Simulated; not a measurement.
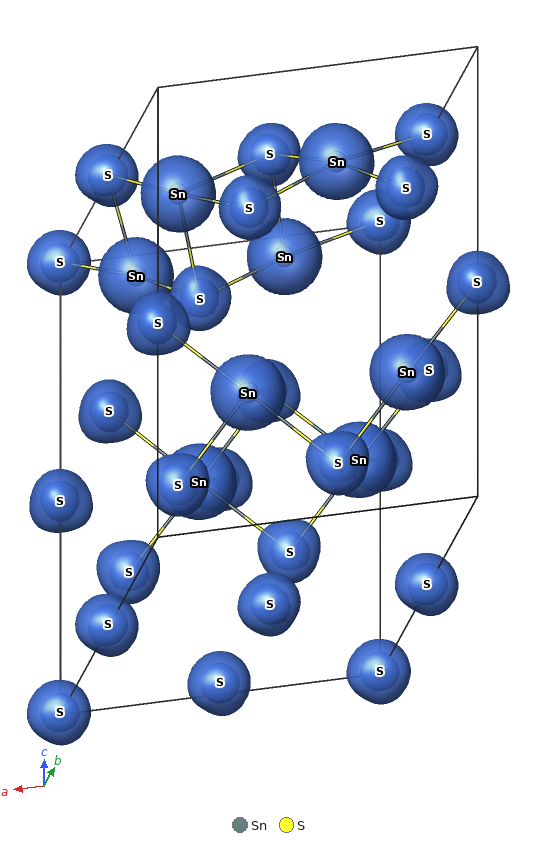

Figure. Sn₈S₁₅ (cell charge +2, with a compensating background) (cell with a defect). Isosurface of the valence charge density (pseudo) at 1 e/Å³ (blue), seen at an oblique angle. Sticks mark near contacts.

Computed with an electronic-structure code, DFT PBEsol, scalar-relativistic, plane waves, PAW.

How is the density connected at this value?

At this value the density breaks into separate islands; it holds about 45 % of the electrons treated as valence (semicore included). It bridges none of the near contacts. It is pinched off along the shortest Sn–S (2.51 Å), Sn–S (2.56 Å) and Sn–S (2.60 Å) contacts. On the grid the lowest density along these lines, outside the cores, is 0.49 e/Å³ (Sn–S, 2.51 Å), 0.44 e/Å³ (Sn–S, 2.56 Å) and 0.41 e/Å³ (Sn–S, 2.60 Å).

Time and hardware: the PBEsol relaxation behind this (23 atoms in its input) took 13 min on 4 threads of Intel Xeon 6975P-C (Granite Rapids), with a peak memory of 2.6 GiB. The host was shared, so the time is rough. The program was a development build.
